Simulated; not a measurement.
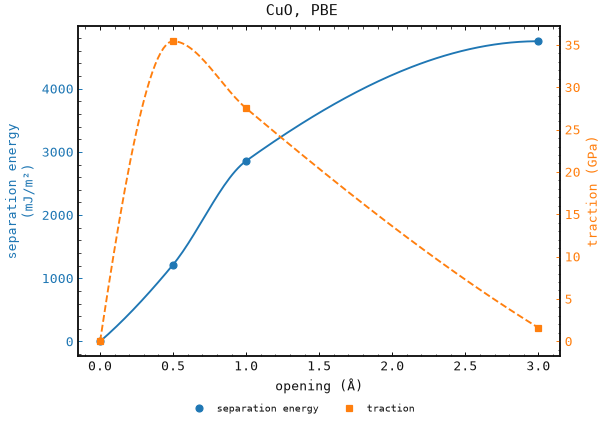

The picture above shows the separation energy and traction against opening for CuO, space group Cccm (No. 66).

Structure:
```yaml
crystal:
  lattice:
    - [-2.08300, 2.08045, -0.16633]
    - [-2.08300, -2.08045, -0.16633]
    - [-0.82046, 0.00000, 10.26994]
  atoms:
    - { symbol: Cu, position: [0.00575, 0.50575, 0.56252] }
    - { symbol: Cu, position: [0.00575, 0.50575, 0.06252] }
    - { symbol: Cu, position: [0.50575, 0.00575, 0.81252] }
    - { symbol: Cu, position: [0.50575, 0.00575, 0.31252] }
    - { symbol: O, position: [0.50574, 0.50576, 0.68752] }
    - { symbol: O, position: [0.50574, 0.50576, 0.18752] }
    - { symbol: O, position: [0.50576, 0.50574, 0.93752] }
    - { symbol: O, position: [0.50576, 0.50574, 0.43752] }
```

How it was computed, with an electronic-structure code: rigid opening of a crystal across a plane by lengthening cell vector c along the normal, one cut a cell, unrelaxed, by plane-wave density functional theory with PAW datasets, free energies less that of the undisturbed cell; scalar-relativistic. Level: PBE, no spin polarisation.

wave cutoff 420 eV; k mesh 16×16×5; occupations Gaussian; smearing width 0.15 eV; k shift (0, 0, 0) (mesh steps); start relaxed; height of the cut 0 (fraction of cell vector c).

Read off the course of the separation energy.

Answer. It rises from 0.0 mJ/m² at opening 0.0 Å to 4752.2 mJ/m² at 3.0 Å.

What does the traction do across the range?

Answer. It goes from −0.02 GPa at opening 0.0 Å to 1.60 GPa at 3.0 Å, not monotonically, with a high of 35.44 GPa at 0.5 Å.

Limits of the calculation: no spin polarisation, a magnetic state may lie lower.

Run times: 4 of the runs behind this (PBE single point; inputs of 8 atoms) took 61 s to 4.4 min of wall time each, on 2 threads of Arm Neoverse V2. Launch command: `dft run input.yaml --threads 2 --pin off --max-ram 5120MiB --backend cpu --events-out ev --progress --plain --runs-dir out`. The hosts were shared, so the times are rough. The program was a development build.
